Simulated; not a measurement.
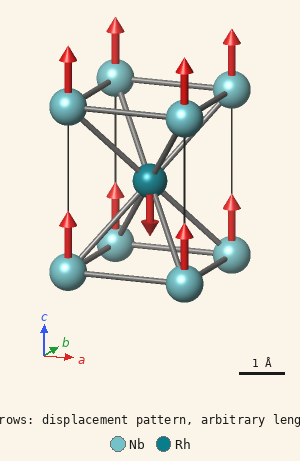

Normal modes of a crystal of NbRh at 0.98 times its rest volume, at the zone centre. The optical levels lie at 164 (×2), 230 cm⁻¹. One mode is drawn. Displacements are drawn as red arrows; their common scale and sign are arbitrary. The picture is a ball-and-stick view of the cell of the calculation, seen slightly off an axis.

Level of theory: DFT PBEsol, scalar-relativistic, plane waves, PAW. Set-up: plane-wave cutoff 420 eV; k-point mesh 14 × 14 × 12; occupations fermi dirac; smearing width 0.15 eV; no spin polarisation.

The frequencies depend somewhat on the k-mesh and the smearing.

Question: To which level does it belong?

Answer: The level at 230 cm⁻¹. This is the A₂u mode, the highest optical level, infrared-active by symmetry. The Nb sublattice moves against the Rh sublattice, along c; the kinetic energy is shared as Nb 53 %, Rh 47 %. In this calculation the crystal has no gap, so free carriers would screen its infrared response.

Run time: a run of the PBEsol phonon calculation behind this took 1.9 min (wall time) on one thread of Arm Neoverse V1, with a peak memory of 0.95 GiB. The host was shared, and the program was a development build.
